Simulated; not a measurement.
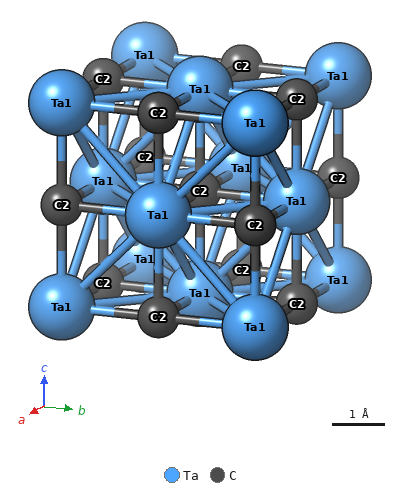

*The input geometry (ball-and-stick view of the cell 4 times as large as that of the calculation, set on its symmetry axes, seen slightly off an axis; atoms are numbered from 1 in the order of the input).*

**Run report: TaC, single-point calculation**

- system: TaC (Fm-3m, 2 atoms in the cell)
- method: DFT, scan0x, plane waves, PAW

The structure derives from an entry of the Crystallography Open Database.

**Input file**
```yaml
crystal:
  lattice:
    - [0.0, 2.0636503954, 2.0636503954]
    - [2.0636503954, 0.0, 2.0636503954]
    - [2.0636503954, 2.0636503954, 0.0]
  atoms:
    - { symbol: Ta, position: [0.0, 0.0, 0.0] }
    - { symbol: C, position: [0.5, 0.5, 0.5] }
kpoints:
  mp_grid: { grid: [14, 14, 14] }
  band_path:
    path:
      - [0.0, 0.0, 0.0]
      - [0.5, 0.0, 0.5]
      - [0.625, 0.25, 0.625]
      - [0.375, 0.375, 0.75]
      - [0.0, 0.0, 0.0]
      - [0.5, 0.5, 0.5]
      - [0.5, 0.25, 0.75]
      - [0.5, 0.0, 0.5]
    npoints: 6
scf:
  occupations: { method: fermi_dirac, width: 0.05 }
  max_iter: 100
hamiltonian:
  xc: scan0x
  pseudopotentials: { kind: paw }
output:
  forces: true
  stress: true
  eigenvalues: true
  efg: { contact_densities: true }
  populations: true
```

Launch command:
```bash
dft run input.yaml --threads 1 --pin off --max-ram 2048MiB --backend cpu --events-out ev --progress --plain --runs-dir out
```

**Output**
```
Error: YAML parse error: error: line 26 column 7: hamiltonian.xc: unknown variant `scan0x`, expected one of `lda`, `lda-pw`, `pw92`, `pbe`, `pbesol`, `rpbe`, `revpbe`, `blyp`, `pbe0`, `revpbe0`, `b3lyp`, `b3lyp5`, `hse06`, `wpbeh`, `hiss`, `lc_wpbe`, `cam_b3lyp`, `hf`, `r2scan`, `r2scanh`, `r2scan0`, `r2scan50`
  --> <input>:26:7
   |
24 |   max_iter: 100
25 | hamiltonian:
26 |   xc: scan0x
   |       ^ hamiltonian.xc: unknown variant `scan0x`, expected one of `lda`, `lda-pw`, `pw92`, `pbe`, `pbesol`, `rpbe`, `revpbe`, `blyp`, `pbe0`, `revpbe0`, `b3lyp`, `b3lyp5`, `hse06`, `wpbeh`, `hiss`, `lc_wpbe`, `cam_b3lyp`, `hf`, `r2scan`, `r2scanh`, `r2scan0`, `r2scan50`
27 |   pseudopotentials: { kind: paw }
28 | output:
   |
```

**Outcome**

| quantity | value |
| --- | --- |
| outcome | refused by the program |
| space group (tolerance 0.01 Å) | Fm-3m (225) |
| hardware | 1 thread of INTEL XEON PLATINUM @ 2.10GHz (Emerald Rapids), 24 GiB of memory available, shared host |

**What went wrong**

A setting was made wrong on purpose: an unknown functional (`hamiltonian.xc`). The program refused the input: “YAML parse error: error: line 26 column 7: hamiltonian.xc: unknown variant `scan0x`, expected one of `lda`, `lda-pw`, `pw92`, `pbe`, `pbesol`, `rpbe`, `revpbe`, `blyp`, `pbe0`, `revpbe0`, `b3lyp`, `b3lyp5`, `hse06`, `wpbeh`, `hiss`, `lc_wpbe`, `cam_b3lyp`, `hf`, `r2scan`, `r2scanh`, `r2scan0`, `r2scan50` …”

Timing: the run behind this (2 atoms in its input) lasted 0.02 s of wall time on one thread of Intel Xeon Platinum 8581C (Emerald Rapids). The machine was shared, so the time is rough. The program was a development build.
